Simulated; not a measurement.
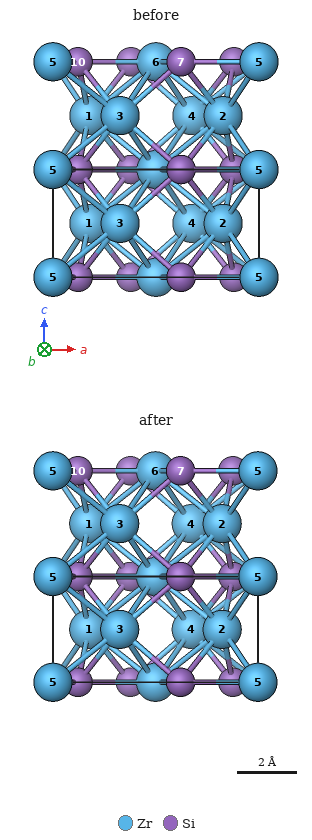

The structure of crystalline Zr3Si2 (set up in P4/mbm) before (top) and after (bottom) a relaxation, at one scale.

A ball-and-stick model of the cell of the calculation, repeated 1 × 1 × 2 with one cell outlined, seen along the b axis.

Level of theory: DFT PBEsol, scalar-relativistic, plane waves, PAW. (plane-wave cutoff 420 eV; k-point mesh 6 × 6 × 10; occupations gaussian; smearing width 0.1 eV; no spin polarisation; cell and atoms relaxed; force threshold 0.005 eV/Å; at most 80 steps)

Describe what moved and what it gained.

Answer. The largest moves relative to the cell, 0.005 Å, are those of Si atoms. By element the largest moves are Si 0.005 Å, Zr 0.004 Å. The drawn cell changes as follows: a = b 7.103 → 7.066 Å (−0.5 %), c 3.714 → 3.644 Å (−1.9 %); the volume changes by −2.9 %. Among the contacts that change: Si–Zr 2.766 → 2.728 Å, Zr–Zr 3.215 → 3.183 Å, Si–Zr 2.829 → 2.803 Å, Zr–Zr 3.497 → 3.487 Å. The space group stays P4/mbm (No. 127). Over 3 accepted moves (5 points after the start) the energy falls by 7.2 meV per atom. The largest force component goes from 0.072 to 0.0045 eV/Å. Pressure: −3.77 GPa at the start and 0.01 GPa at the end. The line search rejected the trial step at point 1 of the run, counted from 0. The SCF was repeated once at an unchanged geometry on a basis and grid sized afresh for the cell, which shifted the energy by 0.1 meV per atom at most. The run took 4.4 min on 2 threads of AMD EPYC (Zen 3) (shared host), peak memory 0.81 GiB.
